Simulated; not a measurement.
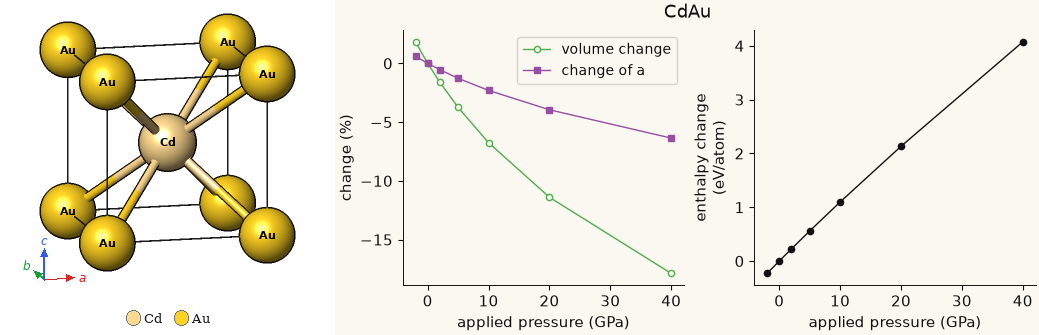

Method: volume, enthalpy and cell of a crystal along a series of hydrostatic pressures at zero temperature, keeping its symmetry; changes are against the given cell; the k mesh follows the cell and the gap; plane waves with PAW datasets, Γ-centred k mesh; energies extrapolated to zero smearing. Level: PBEsol, no spin polarisation.

wave cutoff 420 eV; occupations Gaussian; k mesh at zero pressure 12×12×12; smearing width at zero pressure 0.1 eV.

Cell as given: a = 3.317 Å, b = 3.317 Å, c = 3.317 Å, α = 90.00°, β = 90.00°, γ = 90.00°; 2 atoms.

Volume change, change of a and enthalpy change against applied pressure for CdAu, space group Pm-3m (No. 221). The conventional cell is drawn beside the plot.

The change of b equals the change of a; the change of c equals the change of a.

The volume change falls from 1.83 % at applied pressure −2 GPa to −17.88 % at 40 GPa. The change of a falls from 0.61 % at applied pressure −2 GPa to −6.36 % at 40 GPa. The enthalpy change rises from −0.23 eV/atom at applied pressure −2 GPa to 4.07 eV/atom at 40 GPa. The solid is metallic at every point.

Timing: 7 timed runs behind this (inputs of 2 atoms) took 14 to 20 s of wall time each (median 15 s), on one thread of Arm Neoverse V1. Of these: PBEsol cell relaxation, 20 s. The hosts were shared, so the times are rough. The program was a development build.
